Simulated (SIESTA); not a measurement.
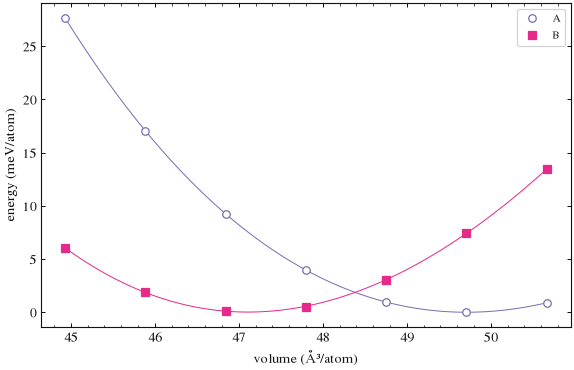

The figure compares two calculations of the energy against volume, each curve from its own zero. The first is for CsSnI₃, space group Pm-3m (No. 221).

The cell holds 5 atoms.

Method: DFT in numerical atomic orbitals with pseudopotentials, no spin polarisation; energies at scaled volumes of the given cell, shape and fractions fixed, counted from the fit's minimum, third-order Birch-Murnaghan fit (SIESTA 5.4.2). Level: PBEsol.

| setting | value |
| --- | --- |
| k mesh | 4×4×4 |
| occupations | Fermi–Dirac |
| smearing width | 0.05 eV |
| potentials | PseudoDojo 0.4 standard, converted to PSML, two zetas on semicore shells |
| program settings | basis DZP, mesh cutoff 500 Ry |

In the second, the level changes from PBEsol to PBE. The second calculation uses k mesh 5×5×5.

Which of A and B is the second calculation, and what did the change do?

Answer. A. The equilibrium volume rises from 47.11 to 49.71 Å³/atom (+5.5 %) and the bulk modulus falls from 17.9 to 16.1 GPa (−10 %).

For both, limits of the calculation: mulliken charges of long orbitals.

V0 and the bulk modulus come from third-order Birch–Murnaghan fits.

Wall times with 5 atoms in the input: PBEsol single point (7 runs), 53 to 61 s each; PBE single point (7 runs), 59 to 72 s each; PBEsol equation of state, 6.7 min; PBE equation of state, 7.5 min. They ran on one thread of Arm Neoverse V1. This isn't a like-for-like benchmark. The hosts were shared with other jobs.
